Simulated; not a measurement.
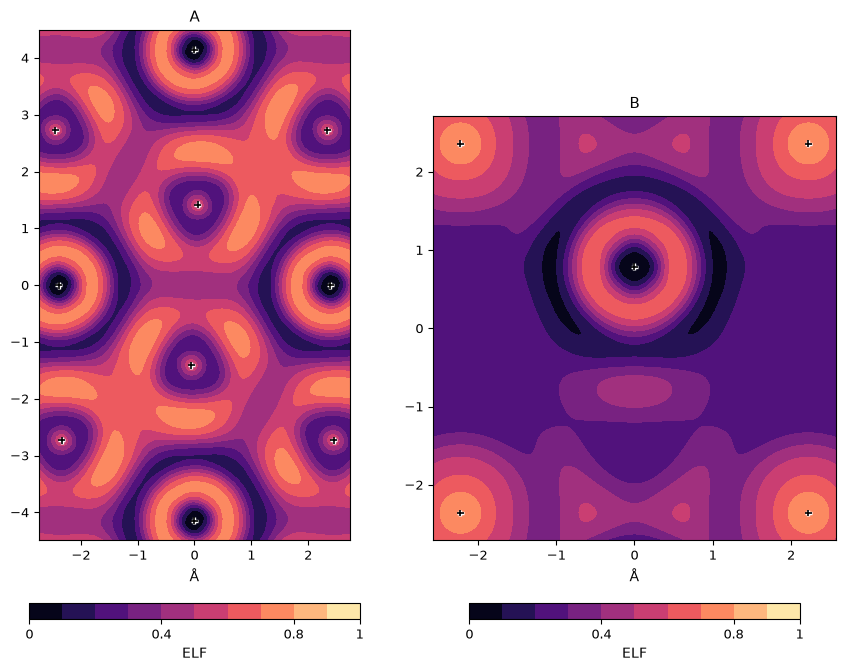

The electron localisation function of 2 systems, each on a plane through atoms (crosses mark nuclei in the plane).

All numbers below come from Kohn-Sham DFT of a periodic cell, PBEsol, built-in PAW.

System 1: TaSi2, the (001) plane of the conventional cell. Space group P6₄22; computed pressure about −2 GPa in this cell.

```
CELL_PARAMETERS angstrom
4.78390 0.00000 0.00000
-2.39195 4.14298 0.00000
0.00000 0.00000 6.57000
ATOMIC_POSITIONS crystal
Ta 0.00000 0.50000 0.33333
Ta 0.50000 0.50000 0.66667
Ta 0.50000 0.00000 0.00000
Si 0.31794 0.15897 0.33333
Si 0.15897 0.84103 0.66667
Si 0.84103 0.68206 0.00000
Si 0.68206 0.84103 0.33333
Si 0.84103 0.15897 0.66667
Si 0.15897 0.31794 0.00000
```

System 2: TiAu, the (110) plane of the conventional cell. Space group P-6m2; a cell that goes back to a database of computed crystals (as listed there, or changed since), not necessarily the ambient phase; computed pressure about 30 GPa in this cell.

```yaml
crystal:
  lattice:
    - [2.72457, 0.00000, 0.00000]
    - [-1.36228, 2.35955, 0.00000]
    - [0.00000, 0.00000, 4.44616]
  atoms:
    - { symbol: Au, position: [0.33333, 0.66667, 0.50000] }
    - { symbol: Ti, position: [0.00000, 0.00000, 0.00000] }
```

Which map belongs to which system?

Answer. Panel A is system 1, TaSi2: the plane holds Ta and Si. Si–Si (2.63 Å): the ELF peaks at about 0.70 between the atoms. Panel B is system 2, TiAu: the plane holds Au and Ti. Ti–Au (2.72 Å): the ELF is about 0.30 at the midpoint.

Wall time of the runs: PBEsol single point (9 atoms), 1.3 s on 4 threads of AMD EPYC 9R45 (Zen 5); PBEsol cell relaxation (2 atoms), 17 s on 2 threads of AMD EPYC 7R43 (Zen 3). Launch command of the longer: `dft run input.yaml --threads 2 --pin off --max-ram 5632MiB --backend cpu --events-out ev --progress --plain --runs-dir out`. The times give a sense of scale, and aren't a controlled comparison. The hosts were shared with other jobs. The program was a development build.
